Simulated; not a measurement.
```xyz
10
Lattice="3.9333 0.0000 0.0000 0.0000 4.0077 0.0000 0.0000 0.0000 25.9547" Properties=species:S:1:pos:R:3 pbc="T T T"
Al    1.9666    0.0000    8.4999
Al    0.0000    2.0039    8.4999
Ti    0.0000    0.0000   10.3957
Al    1.9666    2.0039   10.6007
Al    3.9276    1.9902   12.4549
Ti    1.9772    3.9744   12.7072
Al    0.0091    3.8760   14.5417
Al    2.0682    1.9642   14.5196
O     3.1116    2.8017   15.9546
H     3.6763    2.2326   16.5121
```

Computed without spin polarisation.

The calculation used DFT PBE, scalar-relativistic, plane waves, PAW.

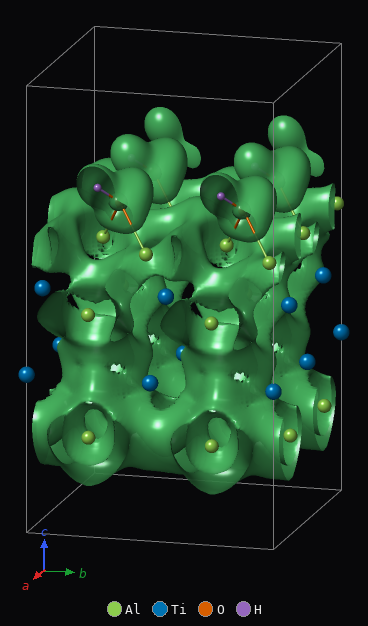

Ti2Al6HO (slab). Isosurface of the electron localisation function at 0.6 (green), seen slightly off an axis. Only the valence region is drawn (cores and ρ < 0.01 e/Å³ removed). Sticks mark near contacts.

Core electrons are frozen (PAW), and the valence fields are smoothed inside the atomic spheres.

**Describe the localisation domains.**

At this value the surface marks out one joined region spread over several atoms (H, O), in which their bonds and any lone pairs are merged and sheets that run through the cell in two directions, counted in one cell of 10 atoms. Counts are for one cell; the picture repeats the cell along the surface. Along the contacts the grid gives the following. O–H (0.98 Å): the ELF climbs to about 1 towards the hydrogen, as it does in any bond to H (an ordinary covalent bond to hydrogen). Al–O (1.96 Å): the ELF peaks at about 0.85 in the valence shell of O, 0.6 Å from its nucleus, and is about 0.75 at the midpoint.

Timing: the PBE relaxation behind this (10 atoms in its input) took 3.9 min (wall time) on 2 threads of Intel Xeon 6975P-C (Granite Rapids), with a peak memory of 0.8 GiB. The command was `dft run input.yaml --threads 2 --pin off --max-ram 5120MiB --backend cpu --events-out ev --progress --plain --runs-dir out`. The host was shared with other jobs. The program was a development build.
